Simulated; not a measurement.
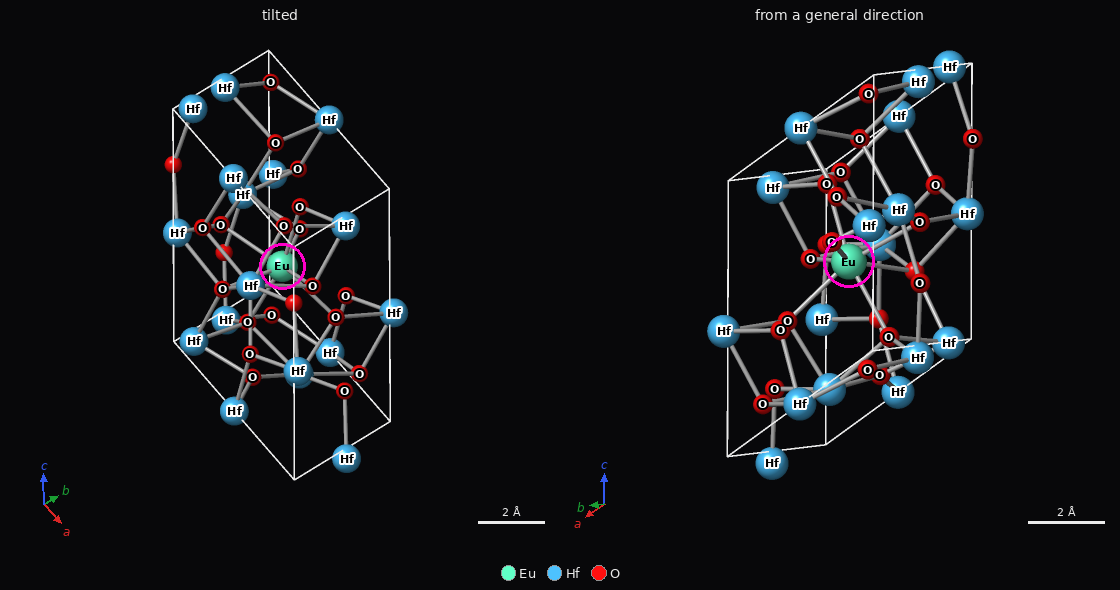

This ball-and-stick model is shown slightly off an axis and from a general direction. The supercell is outlined; an atom on or near a face, edge or corner is repeated at each equivalent position. The host is HfO2, in a cell of 24 sites, and the cell carries a charge of -1. A ring marks the defect's site.

Spot the defect.

Europium on a hafnium site (a substitutional impurity). It is bonded to seven O at about 2.2 to 2.4 Å. Not all metal-metal contacts are counted.

The atoms were relaxed in the host's cell with the program, DFT PBE+U, scalar-relativistic, plane waves, PAW.

Timing: the PBE+U relaxation behind this (24 atoms in its input) needed 1.7 min of wall time on 8 threads of Arm Neoverse V1, with a peak memory of 2.2 GiB. The machine was shared, and the program was a development build.
